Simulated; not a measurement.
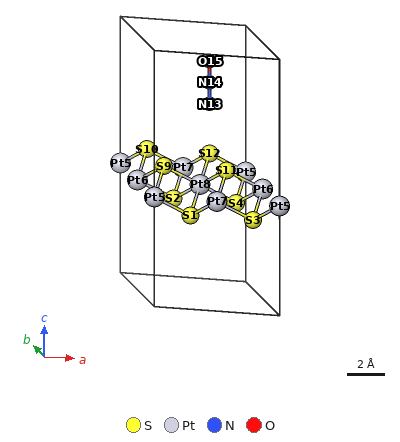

Figure 1. The starting structure (ball-and-stick view of the cell of the calculation, with the vacuum cut short, seen slightly off an axis; atoms are numbered from 1 in the order of the input). An atom can appear more than once, as a periodic image. Near neighbours in the periodic cell (some may lie outside the picture): S has 3 Pt at 2.40 Å; Pt has 6 S at 2.40 Å; N has 1 N at 1.23 Å; N has 1 N at 1.23 Å and 1 O at 1.21 Å; O has 1 N at 1.21 Å.

Geometry relaxation, with input and output: Pt4S8N2O (part 1 of 3)

System: Pt4S8N2O (slab, 15 atoms in the cell).
Method: DFT PBE+D3(BJ), scalar-relativistic, plane waves, PAW, no spin polarisation.

The structure derives from an entry of the Crystallography Open Database. The input holds or restrains some coordinates. It belongs to a series of runs on one base structure; here: 1 N2O a cell, donor, over a top S site. Figures and captions count atoms from 1; the log counts them from 0 in places.

Log:
```
Engine: dft, x86_64-unknown-linux-gnu
Pseudopotentials: kind: paw
Pseudopotential: S, paw, valence charge 6, recommended cutoff 420 eV (normal), S.paw
Pseudopotential: Pt, paw, valence charge 18, recommended cutoff 420 eV (normal), Pt.paw
Pseudopotential: N, paw, valence charge 5, recommended cutoff 420 eV (normal), N.paw
Pseudopotential: O, paw, valence charge 6, recommended cutoff 420 eV (normal), O.paw
Functional definition: PBE
  parameter kappa = 0.804
  parameter beta = 0.06672455060314922
  exchange = pbe_x(kappa = kappa, mu = beta*pi^2/3)
  correlation = pbe_c(beta = beta)
Crystal: 15 atoms, lattice volume = 1016.383 Å³
Basis set: ecut = 420 eV, 19751 PW (Γ), exchange–correlation on 96×96×320 points (8 copies of the dense FFT grid, shifted against one another)
Bands: 83, of which v1, the nominal top of the filled ones, is band 68 counted from 1 (67 counted from 0)
Symmetry: 6 space group operations
Space group: P3m1 (ITA 156), of the structure as read, at distance tolerance 1.0e-4 Å
k-points: 3 of 9 (time reversal used)
Non-local potential: S, projectors of the file, l = 0: 2, l = 1: 2, l = 2: 2
Non-local potential: Pt, projectors of the file, l = 0: 3, l = 1: 2, l = 2: 2, l = 3: 1
Non-local potential: N, projectors of the file, l = 0: 2, l = 1: 2, l = 2: 1
Non-local potential: O, projectors of the file, l = 0: 2, l = 1: 2, l = 2: 1
PAW form: soft (Blöchl's): semilocal exchange-correlation on the pseudo side does not see the compensation charge
PAW one-centre angular grid: S, 110 points (default); XC on 64 Gauss nodes
PAW one-centre angular grid: Pt, 590 points (default); XC on 64 Gauss nodes
PAW one-centre angular grid: N, 110 points (default); XC on 64 Gauss nodes
PAW one-centre angular grid: O, 110 points (default); XC on 64 Gauss nodes
Initial density: superposition of atomic densities (neutral atoms: chi_scale 0, normalization atom), corrected by the library's trained network
Initial wavefunctions: pseudopotential atomic-orbital guess
Functional: x = pbe(κ = 0.804, μ = 0.2195149727645171), c = pbe(β = 0.06672455060314922)
SCF iter   1: F=—  HF=-58648.675433 eV  |F-HF|=—  |Δ(HF+E_count)|=         —  Δρ=2.83e-3  dr2=2.19e-1  ethr=1.77e-3  p=-0.100 e·Å  D=-1.78e-2 V/Å  ΔV_dip=0.41 eV  dr2_dipole=3.08e-2  V_vac-E_F(+/−)=5.77/5.36 eV  ⟨swp⟩=9.7  Hψ=1183  notcnv=0  defer=1
efield: sawtooth ramp at fractional position 0.9993 (placed from the atoms, in the widest stretch of the axis that holds none; the zero of the levels goes with the place), width 0.0400; the density the first Hamiltonian is built on has a dipole p = -0.100 e·Å; the dipole correction subtracts the counter field D = -1.78e-2 V/Å, which shifts the + side's vacuum level by +0.41 eV against the − side's; the planar-averaged density in the ramp window peaks in size at 1.2e-5 e/Å³
preconditioner: auto → Resta (q_TF=auto, 1.951 Å⁻¹)  ε∞=2.7  [insulator: Δε(μ)=1.978 eV  Ē_g=8.921 eV  σ=0.050 eV  W_gap=1.00  n_scr=134 (ndim 8)  ℏωp=11.8 eV  f_vac=0.695  D(μ)=0.00/eV (n_scr^D=0)  ε∞_Penn≈2.7  vacuum switching on, ρ_ref=5.8e-3 e/Å³]
SCF iter   2: F=—  HF=-58648.643797 eV  |F-HF|=—  |Δ(HF+E_count)|=   3.16e-2  Δρ=2.47e-3  dr2=1.63e-1  ethr=1.61e-4  p=0.034 e·Å  D=5.99e-3 V/Å  ΔV_dip=-0.14 eV  dr2_dipole=1.20e-2  V_vac-E_F(+/−)=5.28/5.42 eV  ⟨swp⟩=3.0  Hψ=487  notcnv=0  defer=17
SCF iter   3: F=—  HF=-58648.627681 eV  |F-HF|=—  |Δ(HF+E_count)|=   1.61e-2  Δρ=1.07e-3  dr2=4.22e-2  ethr=1.20e-4  p=-0.012 e·Å  D=-2.21e-3 V/Å  ΔV_dip=0.05 eV  dr2_dipole=1.26e-2  V_vac-E_F(+/−)=5.36/5.31 eV  ⟨swp⟩=2.3  Hψ=470  notcnv=0  defer=17
SCF iter   4: F=—  HF=-58648.622263 eV  |F-HF|=—  |Δ(HF+E_count)|=   5.42e-3  Δρ=6.98e-4  dr2=9.40e-3  ethr=3.10e-5  p=0.042 e·Å  D=7.45e-3 V/Å  ΔV_dip=-0.17 eV  dr2_dipole=7.27e-5  V_vac-E_F(+/−)=5.17/5.34 eV  ⟨swp⟩=2.0  Hψ=378  notcnv=0  defer=17
SCF iter   5: F=—  HF=-58648.621079 eV  |F-HF|=—  |Δ(HF+E_count)|=   1.18e-3  Δρ=2.54e-4  dr2=1.02e-3  ethr=6.91e-6  p=0.058 e·Å  D=1.03e-2 V/Å  ΔV_dip=-0.24 eV  dr2_dipole=6.31e-5  V_vac-E_F(+/−)=5.09/5.32 eV  ⟨swp⟩=2.0  Hψ=441  notcnv=0  defer=17
SCF iter   6: F=—  HF=-58648.621076 eV  |F-HF|=—  |Δ(HF+E_count)|=   2.73e-6  Δρ=3.01e-4  dr2=1.56e-3  ethr=7.48e-7  p=0.071 e·Å  D=1.27e-2 V/Å  ΔV_dip=-0.29 eV  dr2_dipole=7.13e-7  V_vac-E_F(+/−)=5.03/5.32 eV  ⟨swp⟩=2.7  Hψ=385  notcnv=0  defer=17
SCF iter   7: F=—  HF=-58648.620854 eV  |F-HF|=—  |Δ(HF+E_count)|=   2.22e-4  Δρ=5.91e-5  dr2=3.38e-5  ethr=7.48e-7  p=0.072 e·Å  D=1.29e-2 V/Å  ΔV_dip=-0.29 eV  dr2_dipole=3.03e-8  V_vac-E_F(+/−)=5.02/5.32 eV  ⟨swp⟩=2.0  Hψ=336  notcnv=0  defer=17
SCF iter   8: F=-58648.620893 eV  HF=-58648.620885 eV  |F-HF|=8.49e-6  |Δ(HF+E_count)|=   3.04e-5  Δρ=3.28e-5  dr2=1.12e-5  ethr=2.49e-8  p=0.073 e·Å  D=1.30e-2 V/Å  ΔV_dip=-0.30 eV  dr2_dipole=3.19e-8  V_vac-E_F(+/−)=5.02/5.32 eV  ⟨swp⟩=23.7  Hψ=2393  notcnv=0
SCF 1 converged in 8 iterations: F = -58648.620893 eV  dr2 = 1.12e-5
  greatest PAW one-centre occupation: 1.000 electrons in one spin orbital (limit 2), on the Pt atom at site 6 (counted from 0), in its partial waves of l = 0
relax step   1: F+E_penalty+E_count = -58648.62089306 eV  Δ(F+E_penalty+E_count) = +0.000e0 eV  max|allowed force component| = 7.577e0 eV/Å  Δτ_max = 0.0000 Å  (8 SCF iters, dr2 threshold 4.00e-5 eV, accepted)
Initial density: handed on by an earlier stage of this run
Initial wavefunctions: those handed on with the density
iter 1 solved again at ethr=2.91e-4 eV; its pass at ethr=3.10e-3 eV (dr2=3.95e-1 eV) is discarded
SCF iter   1: F=—  HF=-58649.152665 eV  |F-HF|=—  |Δ(HF+E_count)|=         —  Δρ=1.07e-2  dr2=4.02e-1  ethr=2.91e-4  p=0.073 e·Å  D=1.30e-2 V/Å  ΔV_dip=-0.30 eV  dr2_dipole=2.32e-4  V_vac-E_F(+/−)=5.01/5.30 eV  ⟨swp⟩=2.0  Hψ=865  notcnv=0  defer=17
efield: sawtooth ramp at fractional position 0.9993 (handed on by an earlier solve), width 0.0400; the density the first Hamiltonian is built on has a dipole p = 0.073 e·Å; the dipole correction subtracts the counter field D = 1.30e-2 V/Å, which shifts the + side's vacuum level by -0.30 eV against the − side's; the planar-averaged density in the ramp window peaks in size at 1.5e-6 e/Å³
preconditioner: auto → Resta (q_TF=auto, 1.951 Å⁻¹)  ε∞=2.8  [insulator: Δε(μ)=1.977 eV  Ē_g=8.675 eV  σ=0.050 eV  W_gap=1.00  n_scr=134 (ndim 8)  ℏωp=11.6 eV  f_vac=0.696  D(μ)=0.00/eV (n_scr^D=0)  ε∞_Penn≈2.8  vacuum switching on, ρ_ref=5.5e-3 e/Å³]
SCF iter   2: F=—  HF=-58649.087909 eV  |F-HF|=—  |Δ(HF+E_count)|=   6.48e-2  Δρ=5.71e-3  dr2=2.12e-1  ethr=2.91e-4  p=0.104 e·Å  D=1.84e-2 V/Å  ΔV_dip=-0.42 eV  dr2_dipole=5.20e-3  V_vac-E_F(+/−)=4.88/5.30 eV  ⟨swp⟩=3.0  Hψ=398  notcnv=0  defer=17
SCF iter   3: F=—  HF=-58649.083194 eV  |F-HF|=—  |Δ(HF+E_count)|=   4.71e-3  Δρ=4.33e-3  dr2=1.76e-1  ethr=1.56e-4  p=0.006 e·Å  D=1.06e-3 V/Å  ΔV_dip=-0.02 eV  dr2_dipole=7.07e-3  V_vac-E_F(+/−)=5.25/5.28 eV  ⟨swp⟩=2.0  Hψ=398  notcnv=0  defer=21
SCF iter   4: F=—  HF=-58649.057772 eV  |F-HF|=—  |Δ(HF+E_count)|=   2.54e-2  Δρ=7.93e-4  dr2=3.74e-3  ethr=1.29e-4  p=0.050 e·Å  D=8.90e-3 V/Å  ΔV_dip=-0.20 eV  dr2_dipole=3.49e-4  V_vac-E_F(+/−)=5.10/5.30 eV  ⟨swp⟩=2.0  Hψ=332  notcnv=0  defer=21
SCF iter   5: F=—  HF=-58649.058550 eV  |F-HF|=—  |Δ(HF+E_count)|=   7.78e-4  Δρ=3.92e-4  dr2=2.44e-3  ethr=2.75e-6  p=0.041 e·Å  D=7.32e-3 V/Å  ΔV_dip=-0.17 eV  dr2_dipole=3.57e-4  V_vac-E_F(+/−)=5.12/5.29 eV  ⟨swp⟩=2.0  Hψ=428  notcnv=0  defer=21
SCF iter   6: F=—  HF=-58649.058400 eV  |F-HF|=—  |Δ(HF+E_count)|=   1.50e-4  Δρ=1.61e-4  dr2=1.36e-4  ethr=1.79e-6  p=0.047 e·Å  D=8.42e-3 V/Å  ΔV_dip=-0.19 eV  dr2_dipole=3.51e-8  V_vac-E_F(+/−)=5.11/5.30 eV  ⟨swp⟩=2.0  Hψ=379  notcnv=0  defer=21
SCF iter   7: F=-58649.058399 eV  HF=-58649.058398 eV  |F-HF|=5.99e-7  |Δ(HF+E_count)|=   1.85e-6  Δρ=4.67e-5  dr2=1.14e-5  ethr=7.35e-8  p=0.048 e·Å  D=8.61e-3 V/Å  ΔV_dip=-0.20 eV  dr2_dipole=1.20e-8  V_vac-E_F(+/−)=5.10/5.30 eV  ⟨swp⟩=20.0  Hψ=2371  notcnv=0
SCF 2 converged in 7 iterations: F = -58649.058399 eV  dr2 = 1.14e-5
  greatest PAW one-centre occupation: 1.000 electrons in one spin orbital (limit 2), on the Pt atom at site 7 (counted from 0), in its partial waves of l = 0
relax step   2: F+E_penalty+E_count = -58649.05839851 eV  Δ(F+E_penalty+E_count) = -4.375e-1 eV  max|allowed force component| = 1.991e0 eV/Å  Δτ_max = 0.1941 Å  (7 SCF iters, dr2 threshold 1.00e-4 eV, accepted)
iter 1 solved again at ethr=3.64e-4 eV; its pass at ethr=3.10e-3 eV (dr2=4.95e-1 eV) is discarded
SCF iter   1: F=—  HF=-58649.214655 eV  |F-HF|=—  |Δ(HF+E_count)|=         —  Δρ=1.39e-2  dr2=5.02e-1  ethr=3.64e-4  p=0.048 e·Å  D=8.61e-3 V/Å  ΔV_dip=-0.20 eV  dr2_dipole=8.62e-5  V_vac-E_F(+/−)=5.12/5.32 eV  ⟨swp⟩=2.0  Hψ=852  notcnv=0  defer=21
efield: sawtooth ramp at fractional position 0.9993 (handed on by an earlier solve), width 0.0400; the density the first Hamiltonian is built on has a dipole p = 0.048 e·Å; the dipole correction subtracts the counter field D = 8.61e-3 V/Å, which shifts the + side's vacuum level by -0.20 eV against the − side's; the planar-averaged density in the ramp window peaks in size at 9.6e-7 e/Å³
preconditioner: auto → Resta (q_TF=auto, 1.951 Å⁻¹)  ε∞=2.8  [insulator: Δε(μ)=1.995 eV  Ē_g=8.703 eV  σ=0.050 eV  W_gap=1.00  n_scr=134 (ndim 8)  ℏωp=11.6 eV  f_vac=0.696  D(μ)=0.00/eV (n_scr^D=0)  ε∞_Penn≈2.8  vacuum switching on, ρ_ref=5.5e-3 e/Å³]
SCF iter   2: F=—  HF=-58649.122957 eV  |F-HF|=—  |Δ(HF+E_count)|=   9.17e-2  Δρ=6.73e-3  dr2=1.34e-1  ethr=3.64e-4  p=0.065 e·Å  D=1.16e-2 V/Å  ΔV_dip=-0.27 eV  dr2_dipole=2.05e-3  V_vac-E_F(+/−)=5.06/5.33 eV  ⟨swp⟩=2.0  Hψ=334  notcnv=0  defer=21
SCF iter   3: F=—  HF=-58649.123354 eV  |F-HF|=—  |Δ(HF+E_count)|=   3.96e-4  Δρ=3.76e-3  dr2=1.21e-1  ethr=9.84e-5  p=-0.008 e·Å  D=-1.37e-3 V/Å  ΔV_dip=0.03 eV  dr2_dipole=6.87e-3  V_vac-E_F(+/−)=5.33/5.30 eV  ⟨swp⟩=2.7  Hψ=404  notcnv=0  defer=21
SCF iter   4: F=—  HF=-58649.107576 eV  |F-HF|=—  |Δ(HF+E_count)|=   1.58e-2  Δρ=1.20e-3  dr2=1.57e-2  ethr=8.89e-5  p=0.050 e·Å  D=8.88e-3 V/Å  ΔV_dip=-0.20 eV  dr2_dipole=1.64e-3  V_vac-E_F(+/−)=5.13/5.34 eV  ⟨swp⟩=2.0  Hψ=335  notcnv=0  defer=21
SCF iter   5: F=—  HF=-58649.106285 eV  |F-HF|=—  |Δ(HF+E_count)|=   1.29e-3  Δρ=3.86e-4  dr2=1.09e-3  ethr=1.15e-5  p=0.034 e·Å  D=5.99e-3 V/Å  ΔV_dip=-0.14 eV  dr2_dipole=6.12e-5  V_vac-E_F(+/−)=5.18/5.32 eV  ⟨swp⟩=2.0  Hψ=393  notcnv=0  defer=21
SCF iter   6: F=—  HF=-58649.106366 eV  |F-HF|=—  |Δ(HF+E_count)|=   8.04e-5  Δρ=2.03e-4  dr2=1.11e-3  ethr=8.00e-7  p=0.039 e·Å  D=6.88e-3 V/Å  ΔV_dip=-0.16 eV  dr2_dipole=1.05e-4  V_vac-E_F(+/−)=5.17/5.33 eV  ⟨swp⟩=2.0  Hψ=382  notcnv=0  defer=21
SCF iter   7: F=—  HF=-58649.106265 eV  |F-HF|=—  |Δ(HF+E_count)|=   1.01e-4  Δρ=3.60e-5  dr2=1.03e-5  ethr=8.00e-7  p=0.038 e·Å  D=6.72e-3 V/Å  ΔV_dip=-0.15 eV  dr2_dipole=7.75e-7  V_vac-E_F(+/−)=5.17/5.32 eV  ⟨swp⟩=2.0  Hψ=334  notcnv=0  defer=21
SCF iter   8: F=-58649.106262 eV  HF=-58649.106267 eV  |F-HF|=4.75e-6  |Δ(HF+E_count)|=   2.10e-6  Δρ=1.57e-5  dr2=5.76e-6  ethr=7.57e-9  p=0.037 e·Å  D=6.67e-3 V/Å  ΔV_dip=-0.15 eV  dr2_dipole=8.72e-9  V_vac-E_F(+/−)=5.17/5.32 eV  ⟨swp⟩=21.0  Hψ=2317  notcnv=0
SCF 3 converged in 8 iterations: F = -58649.106262 eV  dr2 = 5.76e-6
relax step   3: F+E_penalty+E_count = -58649.10626234 eV  Δ(F+E_penalty+E_count) = -4.786e-2 eV  max|allowed force component| = 4.754e-1 eV/Å  Δτ_max = 0.1943 Å  (8 SCF iters, dr2 threshold 1.00e-4 eV, accepted)
iter 1 solved again at ethr=4.17e-4 eV; its pass at ethr=3.10e-3 eV (dr2=5.66e-1 eV) is discarded
SCF iter   1: F=—  HF=-58649.238149 eV  |F-HF|=—  |Δ(HF+E_count)|=         —  Δρ=1.51e-2  dr2=5.68e-1  ethr=4.17e-4  p=0.037 e·Å  D=6.67e-3 V/Å  ΔV_dip=-0.15 eV  dr2_dipole=1.50e-5  V_vac-E_F(+/−)=5.17/5.33 eV  ⟨swp⟩=2.0  Hψ=850  notcnv=0  defer=20
efield: sawtooth ramp at fractional position 0.9993 (handed on by an earlier solve), width 0.0400; the density the first Hamiltonian is built on has a dipole p = 0.037 e·Å; the dipole correction subtracts the counter field D = 6.67e-3 V/Å, which shifts the + side's vacuum level by -0.15 eV against the − side's; the planar-averaged density in the ramp window peaks in size at 1.3e-6 e/Å³
preconditioner: auto → Resta (q_TF=auto, 1.951 Å⁻¹)  ε∞=2.7  [insulator: Δε(μ)=2.010 eV  Ē_g=9.010 eV  σ=0.050 eV  W_gap=1.00  n_scr=134 (ndim 8)  ℏωp=11.8 eV  f_vac=0.695  D(μ)=0.00/eV (n_scr^D=0)  ε∞_Penn≈2.7  vacuum switching on, ρ_ref=5.9e-3 e/Å³]
SCF iter   2: F=—  HF=-58649.134860 eV  |F-HF|=—  |Δ(HF+E_count)|=   1.03e-1  Δρ=7.15e-3  dr2=1.28e-1  ethr=4.17e-4  p=0.048 e·Å  D=8.56e-3 V/Å  ΔV_dip=-0.20 eV  dr2_dipole=6.44e-4  V_vac-E_F(+/−)=5.13/5.33 eV  ⟨swp⟩=2.0  Hψ=334  notcnv=0  defer=20
SCF iter   3: F=—  HF=-58649.134374 eV  |F-HF|=—  |Δ(HF+E_count)|=   4.86e-4  Δρ=3.40e-3  dr2=9.45e-2  ethr=9.39e-5  p=-0.001 e·Å  D=-1.80e-4 V/Å  ΔV_dip=0.00 eV  dr2_dipole=4.12e-3  V_vac-E_F(+/−)=5.31/5.31 eV  ⟨swp⟩=3.0  Hψ=406  notcnv=0  defer=21
SCF iter   4: F=—  HF=-58649.122596 eV  |F-HF|=—  |Δ(HF+E_count)|=   1.18e-2  Δρ=1.45e-3  dr2=2.54e-2  ethr=6.95e-5  p=0.055 e·Å  D=9.76e-3 V/Å  ΔV_dip=-0.22 eV  dr2_dipole=2.38e-3  V_vac-E_F(+/−)=5.12/5.34 eV  ⟨swp⟩=2.0  Hψ=335  notcnv=0  defer=21
SCF iter   5: F=—  HF=-58649.118988 eV  |F-HF|=—  |Δ(HF+E_count)|=   3.61e-3  Δρ=4.07e-4  dr2=8.23e-4  ethr=1.87e-5  p=0.034 e·Å  D=6.09e-3 V/Å  ΔV_dip=-0.14 eV  dr2_dipole=5.82e-6  V_vac-E_F(+/−)=5.18/5.32 eV  ⟨swp⟩=2.0  Hψ=371  notcnv=0  defer=21
SCF iter   6: F=—  HF=-58649.119964 eV  |F-HF|=—  |Δ(HF+E_count)|=   9.76e-4  Δρ=2.12e-4  dr2=1.88e-3  ethr=6.05e-7  p=0.038 e·Å  D=6.79e-3 V/Å  ΔV_dip=-0.16 eV  dr2_dipole=2.10e-4  V_vac-E_F(+/−)=5.18/5.33 eV  ⟨swp⟩=2.0  Hψ=402  notcnv=0  defer=21
SCF iter   7: F=—  HF=-58649.119781 eV  |F-HF|=—  |Δ(HF+E_count)|=   1.83e-4  Δρ=3.42e-5  dr2=1.11e-5  ethr=6.05e-7  p=0.036 e·Å  D=6.35e-3 V/Å  ΔV_dip=-0.15 eV  dr2_dipole=1.73e-6  V_vac-E_F(+/−)=5.18/5.33 eV  ⟨swp⟩=2.0  Hψ=349  notcnv=0  defer=21
SCF iter   8: F=-58649.119781 eV  HF=-58649.119782 eV  |F-HF|=1.20e-6  |Δ(HF+E_count)|=   1.05e-6  Δρ=1.08e-5  dr2=1.61e-6  ethr=8.19e-9  p=0.035 e·Å  D=6.21e-3 V/Å  ΔV_dip=-0.14 eV  dr2_dipole=1.29e-8  V_vac-E_F(+/−)=5.18/5.33 eV  ⟨swp⟩=21.7  Hψ=2308  notcnv=0
SCF 4 converged in 8 iterations: F = -58649.119781 eV  dr2 = 1.61e-6
relax step   4: F+E_penalty+E_count = -58649.11978101 eV  Δ(F+E_penalty+E_count) = -1.352e-2 eV  max|allowed force component| = 3.214e-1 eV/Å  Δτ_max = 0.1912 Å  (8 SCF iters, dr2 threshold 1.41e-5 eV, accepted)
```

The PBE+D3(BJ) relaxation behind this (15 atoms in its input) took 72 s (wall time) on 2 threads of Intel Xeon Platinum 8488C (Sapphire Rapids), with a peak memory of 1.4 GiB. Launch command: `dft run input.yaml --threads 2 --pin off --max-ram 5120MiB --backend cpu --events-out ev --progress --plain --runs-dir out`. The host was shared with other jobs. The program was a development build.
